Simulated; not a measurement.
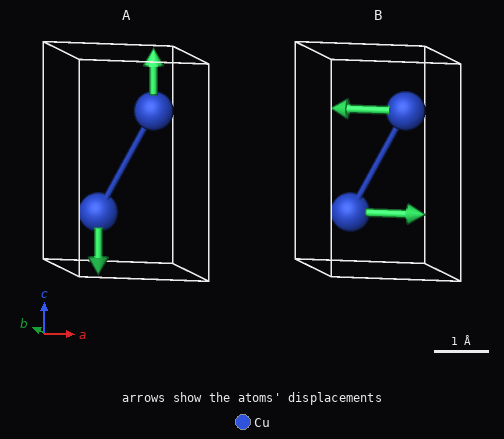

Modes of a crystal of Cu relaxed at 18 GPa, space group P6₃/mmc (No. 194), at the zone centre (one member of each degenerate set). The green arrows are the displacements of the atoms (eigenvector over the root of the mass), of arbitrary overall length and sign. The picture is a ball-and-stick view of the cell of the calculation, seen slightly off an axis.

Theory: DFT PBE, scalar-relativistic, plane waves, PAW.

The frequencies depend somewhat on the k-mesh and the smearing.

Q: Which are infrared-active and which Raman-active?

A: A is B₁g, silent by symmetry (neither infrared- nor Raman-active) (300 cm⁻¹). B is E₂g, Raman-active by symmetry (123 cm⁻¹). The crystal has a centre of inversion, so no mode is both. In a metal the free carriers screen the infrared response.

The PBE phonon run behind this took 52 s (wall time) on one thread of AMD EPYC 7R43 (Zen 3), with a peak memory of 1.1 GiB. The host was shared, so the time is rough. The program was a development build.
